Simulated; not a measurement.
LuH₂ClO₂: geometry relaxation (part 1 of 3)

LuH₂ClO₂ (12 atoms in the cell), computed with DFT with PBE, PAW plane waves, no spin polarisation.

The structure derives from an entry of the Crystallography Open Database.

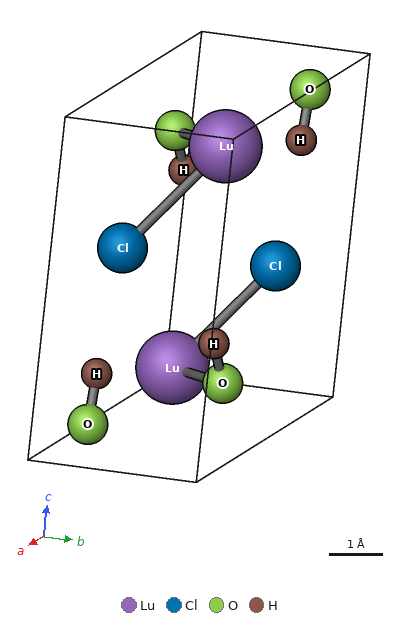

*The structure as given in the input (ball-and-stick view of the cell of the calculation, seen slightly off an axis).*

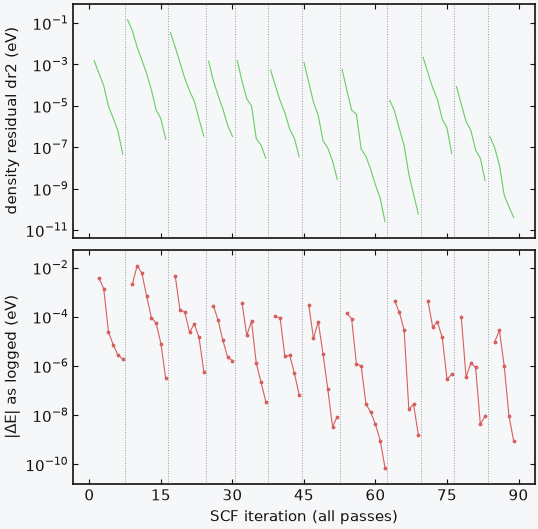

*Convergence of the self-consistent field: density residual dr2 and size of the energy change against the SCF iteration. The dotted lines part the SCF passes of the relaxation: geometry steps, rejected trials and re-solves on a re-selected basis.*

The 12 passes take 6 to 10 iterations each, 89 in all.

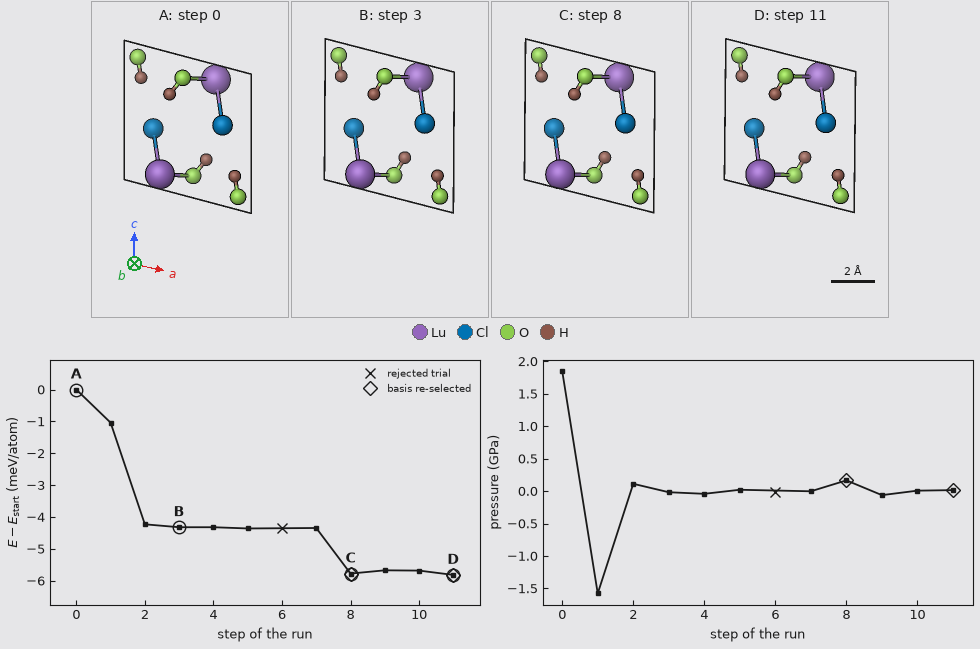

*Frames of the relaxation (ball-and-stick view of the cell of the calculation, along the b axis) above the curves, on which the letters mark them (the first geometry is step 0 here and step 1 in the log).*

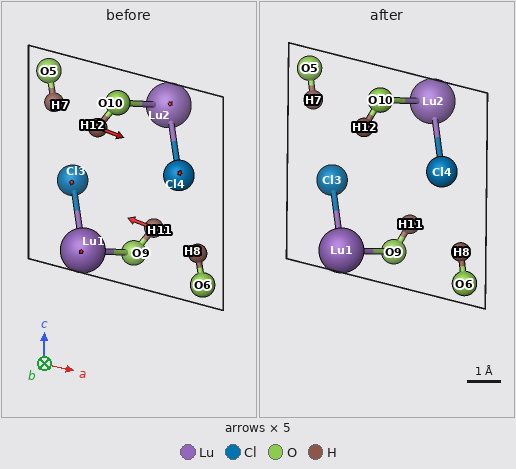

*Before (left) and after (right) the relaxation, at one scale (ball-and-stick view of the cell of the calculation, along the b axis). The red arrows give the displacements (without the part carried along by the change of the cell), magnified 5 times.*

The largest moves relative to the cell, 0.18 Å, are those of H11 and H12. By element the largest moves are H 0.18 Å, Cl 0.04 Å, Lu 0.03 Å, O 0.02 Å. The drawn cell changes as follows: a 6.190 → 6.304 Å (+1.8 %), b 3.517 → 3.525 Å (+0.2 %), c 6.558 → 6.634 Å (+1.2 %), β 104.9° → 103.6°; the volume changes by +3.8 %. Distances before and after: Lu1–O6 2.361 → 2.390 Å, Lu1–O10 2.289 → 2.304 Å, Lu1–Cl3 2.798 → 2.805 Å. Among the angles that change: Lu2–O9–H11 113.1° → 120.2°, Lu1–O9–H11 113.1° → 109.2°, Lu1–O6–H8 112.1° → 109.6°. The space group stays P2_1/m (No. 11). After 9 geometry steps the energy has fallen by 5.7 meV per atom. Largest force component: 0.31 eV/Å at the start, 0.0097 eV/Å at the end. Pressure: 1.85 GPa at the start and 0.02 GPa at the end. The line search rejected the trial step at point 6 (counted from 0) and went back. The energy change given includes the shifts at the re-selections in mid-walk, which come without any move. A last SCF at the same geometry on a re-selected plane-wave basis shifts the energy by −0.1 meV per atom. (Atoms are counted from 1 in the order of the input.)

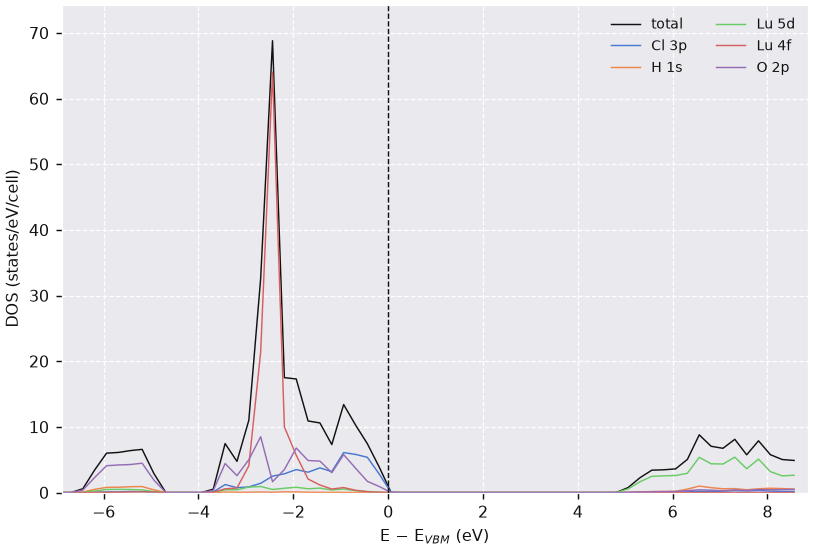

*Density of states (projected on Löwdin-orthogonalised atomic shells), with energies from the valence-band top.*

There is a gap of 4.83 eV on the k-point mesh.

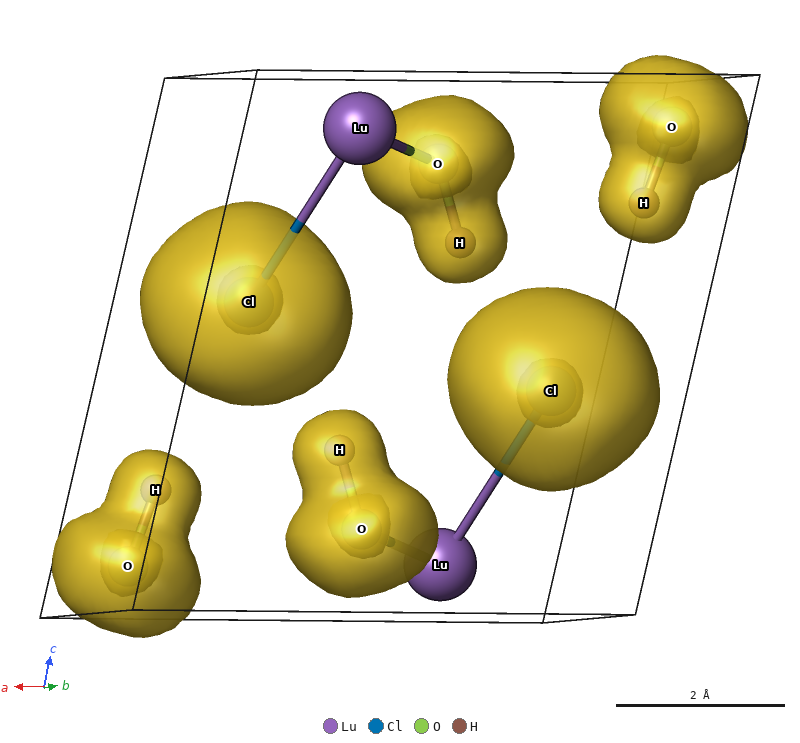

*Isosurface of the ELF at 0.7 (yellow), seen at an oblique angle. Core shells and regions of very low density are left out. Sticks mark near contacts. The outline is the cell set on symmetry axes.*

Lu–O (2.30 Å): the ELF peaks at about 0.85 in the valence shell of O, 0.7 Å from its nucleus, and drops to about 0.10 between the two atoms. The fields are those of the smooth PAW valence density.

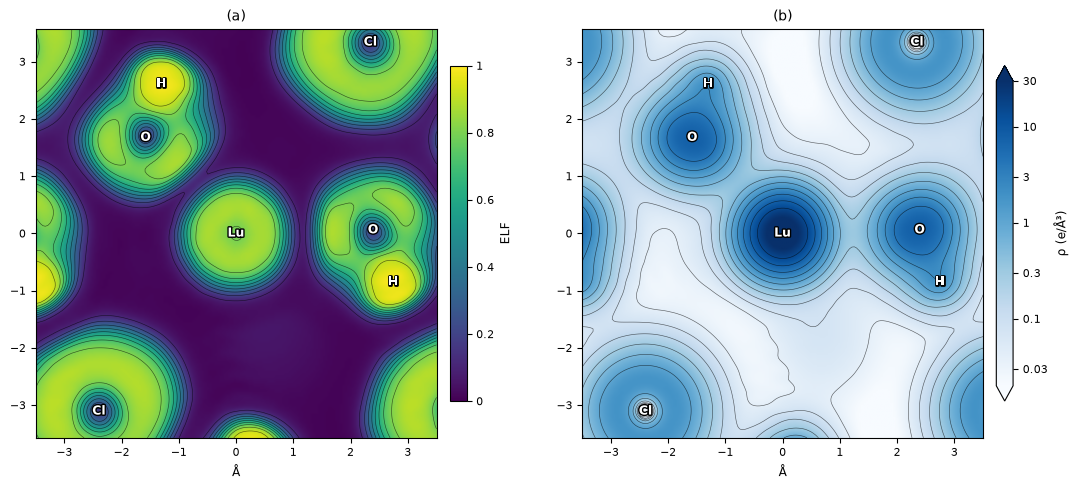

*(a) ELF; (b) valence pseudo-density on the (010) plane of the conventional cell.*

The plane passes through Lu, Cl, O and H nuclei. Lu–O (2.30 Å): ρ at the midpoint is about 0.4 e/Å³; the ELF peaks at about 0.85 in the valence shell of O, 0.7 Å from its nucleus, and drops to about 0.10 between the two atoms. Lu–O (2.39 Å): ρ is about 0.33 e/Å³ halfway; the ELF peaks at about 0.90 in the valence shell of O, 0.7 Å from its nucleus, and drops to about 0.10 between the two atoms, which marks ionic bonding with no shared pair. Away from the nuclei the density in this plane falls to 0.01 e/Å³ at its lowest. The strong features right at Lu lie inside the PAW spheres (semicore, d or f shells) and say nothing about bonding.

The input and output of the run follow.

**The input**
```yaml
crystal:
  lattice:
    - [6.190336, 0.0, 0.0]
    - [0.0, 3.516956, 0.0]
    - [-1.688105, 0.0, 6.337239]
  atoms:
    - { symbol: Lu, position: [0.27931, 0.25, 0.10637] }
    - { symbol: Lu, position: [0.72069, 0.75, 0.89363] }
    - { symbol: Cl, position: [0.2271, 0.75, 0.4222] }
    - { symbol: Cl, position: [0.7729, 0.25, 0.5778] }
    - { symbol: O, position: [0.1052, 0.75, 0.906] }
    - { symbol: O, position: [0.8948, 0.25, 0.094] }
    - { symbol: H, position: [0.131, 0.75, 0.7645] }
    - { symbol: H, position: [0.869, 0.25, 0.2355] }
    - { symbol: O, position: [0.5412, 0.75, 0.1582] }
    - { symbol: O, position: [0.4588, 0.25, 0.8418] }
    - { symbol: H, position: [0.6442, 0.75, 0.2996] }
    - { symbol: H, position: [0.3558, 0.25, 0.7004] }
  symmetry: { tolerance: 0.0003 }
kpoints:
  mp_grid: { grid: [3, 5, 3], shift: [0, 0, 0] }
magnetization:
  spin_polarized: false
scf:
  occupations: { method: fermi_dirac }
  lower_state_search: "off"
hamiltonian:
  pseudopotentials: { kind: paw }
  xc: pbe
basis:
  ecutwfc: 420
  fft_grid_basis: typed
relax:
  max_steps: 80
  cell: { p_target: 0.0 }
output:
  forces: true
  stress: true
  eigenvalues: true
  bader: false
  populations: true
  elf: true
  write_potential: true
  volumetric_format: npy
  dos:
    e_range: [-12, 8]
    de: 0.05
    projected: { site_lists: { Cl: [Cl], H: [H], Lu: [Lu], O: [O] } }
  write_density: true
checkpoint:
  read: saved_state
```

Run as:
```bash
dft run input.yaml --threads 2 --pin off --max-ram 2560MiB --backend cpu --events-out ev --progress --plain --runs-dir out
```

**Output**
```
Warning: checkpoint.read: basis.xc_grid differs: saved 1, current 2 (points along each axis for each point of the dense box; where the key is left out runs that use forces, runs that use the stress, dielectric runs by a finite field, finite-displacement phonons, runs of phonons.displacement_patterns under a GGA or a meta-GGA, phonons by method: dfpt, dielectric runs by the response, runs on support functions, runs on PAW files under a meta-GGA or a hybrid on one, runs at kind: all_electron or under a hybrid on a GGA, runs under a text's formulas of a gradient, and runs on PAW files that evaluate rPW86 or Becke's exchange or LYP's correlation can take a finer level, which can go by the root key accuracy; a number is taken as typed: the saved number, typed, holds this deck to the state's level, where the deck is accepted there); the SCF iterates at this deck's level from the saved density; a trajectory continued from that state goes on on another energy surface; basis.xc_grid: 1, typed and accepted, keeps it on the saved one
Lu: projections on atomic orbitals take those of the free atom [Kr 4d10] 4f14 5s2 5p6 5d1 6s2, of charge +0.00 (hamiltonian.pseudopotentials.projection_atoms); the dataset's partial waves leave at most 5.1e-5 of an orbital's norm unspanned inside its sphere
Engine: dft, x86_64-unknown-linux-gnu
Pseudopotentials: kind: paw
Pseudopotential: Lu, paw, valence charge 25, recommended cutoff 420 eV (normal), Lu.paw
Pseudopotential: Cl, paw, valence charge 7, recommended cutoff 420 eV (normal), Cl.paw
Pseudopotential: O, paw, valence charge 6, recommended cutoff 420 eV (normal), O.paw
Pseudopotential: H, paw, valence charge 1, recommended cutoff 420 eV (normal), H.paw
Functional definition: PBE
  parameter kappa = 0.804
  parameter beta = 0.06672455060314922
  exchange = pbe_x(kappa = kappa, mu = beta*pi^2/3)
  correlation = pbe_c(beta = beta)
Crystal: 12 atoms, lattice volume = 137.969 Å³
Basis set: ecut = 420 eV, 2683 PW (Γ), exchange–correlation on 90×48×90 points (8 copies of the dense FFT grid, shifted against one another)
Bands: 58, of which v1, the nominal top of the filled ones, is band 46 counted from 1 (45 counted from 0)
Symmetry: 4 space group operations
Space group: P21/m (ITA 11), of the structure as read, at distance tolerance 1.6e-3 Å
k-points: 15 of 45
Non-local potential: Lu, projectors of the file, l = 0: 3, l = 1: 2, l = 2: 2, l = 3: 3
Non-local potential: Cl, projectors of the file, l = 0: 2, l = 1: 2, l = 2: 2
Non-local potential: O, projectors of the file, l = 0: 2, l = 1: 2, l = 2: 1
Non-local potential: H, projectors of the file, l = 0: 2, l = 1: 1
PAW form: soft (Blöchl's): semilocal exchange-correlation on the pseudo side does not see the compensation charge
PAW one-centre angular grid: Lu, 590 points (default); XC on 64 Gauss nodes
PAW one-centre angular grid: Cl, 110 points (default); XC on 64 Gauss nodes
PAW one-centre angular grid: O, 110 points (default); XC on 64 Gauss nodes
PAW one-centre angular grid: H, 110 points (default); XC on 64 Gauss nodes
Initial density: read from a saved state, or passed on in memory by an earlier SCF of this step, an earlier step, the calling program or the single point that the run made first
Initial wavefunctions: pseudopotential atomic-orbital guess
Functional: x = pbe(κ = 0.804, μ = 0.2195149727645171), c = pbe(β = 0.06672455060314922)
iter 1 solved again at ethr=1.84e-6 eV; its pass at ethr=3.10e-3 eV (dr2=1.69e-3 eV) is discarded
```

Time and hardware: the run behind this (12 atoms in its input) took 42 s on 2 threads (processor not recorded). The program was a development build.
